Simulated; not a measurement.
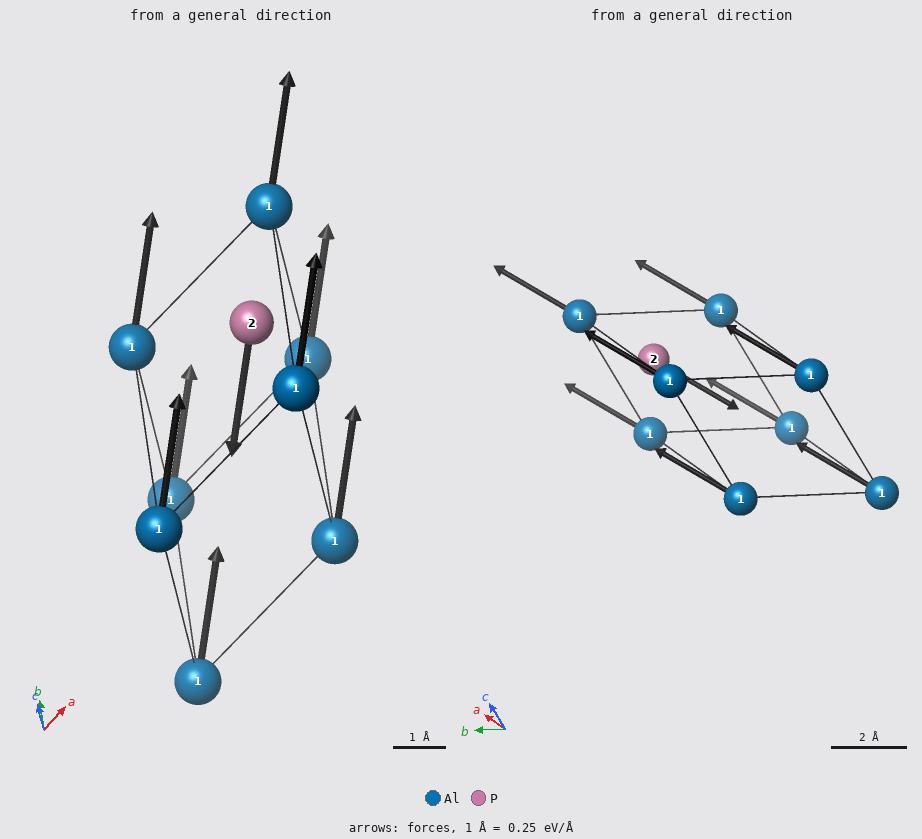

Drawn in the spheres-only manner and seen from two general directions. Lines trace the edges of the simulation cell. The arrows are the computed forces on the atoms.

System: AlP. Computational set-up: unnamed code, DFT PBE, scalar-relativistic, plane waves, PAW, E_cut = 420 eV, Brillouin-zone sampling on an 8×8×8 mesh, Gaussian smearing of 0.05 eV, no spin polarisation.

> Has this structure been optimised to equilibrium?

No. The atoms still feel forces of up to about 0.57 eV/Å, far above a usual threshold of 0.01 to 0.03 eV/Å.

> Identify the atom with the maximum force.

Al1 and P2, about 0.57 eV/Å.

Its origin is a structure as deposited in the Crystallography Open Database. The cell was then strained or its atoms displaced on purpose. It went into a calculation with the program.

The PBE single point behind this (2 atoms in its input) took 1.5 s on one thread (processor not recorded). The program was a development build.
